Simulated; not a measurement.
Input file:

```
crystal:
  lattice:
    - [4.180835606, 0.0, 0.0]
    - [0.0, 4.180835606, 0.0]
    - [0.0, 0.0, 4.180835606]
  atoms:
    - { symbol: W, position: [0.5, 0.5, 0.0] }
    - { symbol: W, position: [0.0, 0.5, 0.5] }
    - { symbol: W, position: [0.5, 0.0, 0.5] }
    - { symbol: "N", position: [0.5, 0.5, 0.5] }
    - { symbol: "N", position: [0.5, 0.0, 0.0] }
    - { symbol: "N", position: [0.0, 0.5, 0.0] }
    - { symbol: "N", position: [0.0, 0.0, 0.5] }
basis:
  ecutwfc: 420
kpoints:
  mp_grid: { grid: [8, 8, 8] }
hamiltonian:
  xc: pbesol
scf:
  occupations: { method: gaussian, width: 0.1 }
output:
  forces: true
  stress: true
  eigenvalues: true
  write_density: true
  write_potential: true
  elf: true
  volumetric_format: npy
relax:
  adjacent_minimum: "off"
  f_tol: 0.005
  max_steps: 80
  cell: { stress_tol: 0.05 }
```

Command:

```sh
dft run input.yaml --threads 2 --pin off --max-ram 5120MiB --backend cpu --events-out ev --progress --plain --runs-dir out
```

Below, planes, directions and counts refer to the conventional cell (a = 4.18 Å, b = 4.18 Å, c = 4.18 Å, α = 90.00°, β = 90.00°, γ = 90.00°).

The fields are those of the run's last geometry, not of the input's.

Space group Pm-3m.

The calculation used DFT PBEsol, scalar-relativistic, plane waves, PAW.

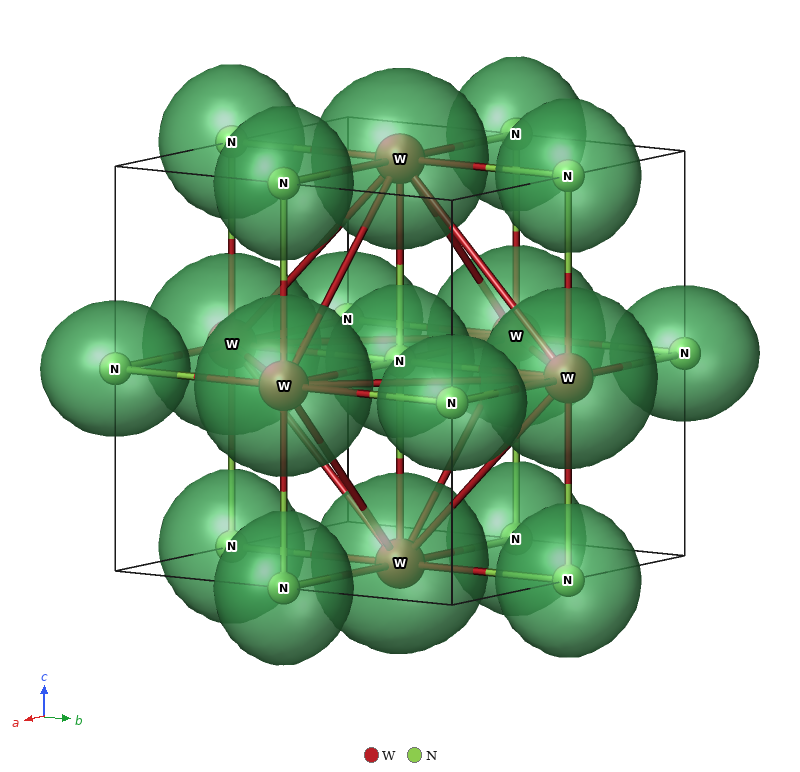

W3N4. Isosurface of the valence pseudo-density at 1 e/Å³ (green), seen at an oblique angle. Sticks mark near contacts.

The density is the valence pseudo-density of a PAW calculation; it isn't the true density close to the nuclei.

Question: How is the density connected at this value?

Answer: At this value the density breaks into separate islands; it holds about 65 % of the electrons treated as valence (semicore included). It bridges none of the near contacts. It is pinched off along the sampled W–N (2.09 Å) and W–W (2.96 Å) contacts. On the grid the lowest density along these lines, outside the cores, is 0.71 e/Å³ (W–N, 2.09 Å) and 0.31 e/Å³ (W–W, 2.96 Å).

Question: Does the calculation make it a metal, or give it a gap?

Answer: It has no gap at the Fermi level in this calculation; for some compounds with open d or f shells that is a failure of the functional, or of the magnetic order tried, and not a property.

A run of the PBEsol cell relaxation behind this (7 atoms in its input) took 14 s of wall time on 2 threads of Arm Neoverse V1, with a peak memory of 0.39 GiB. The host was shared, so the time is rough. The program was a development build.
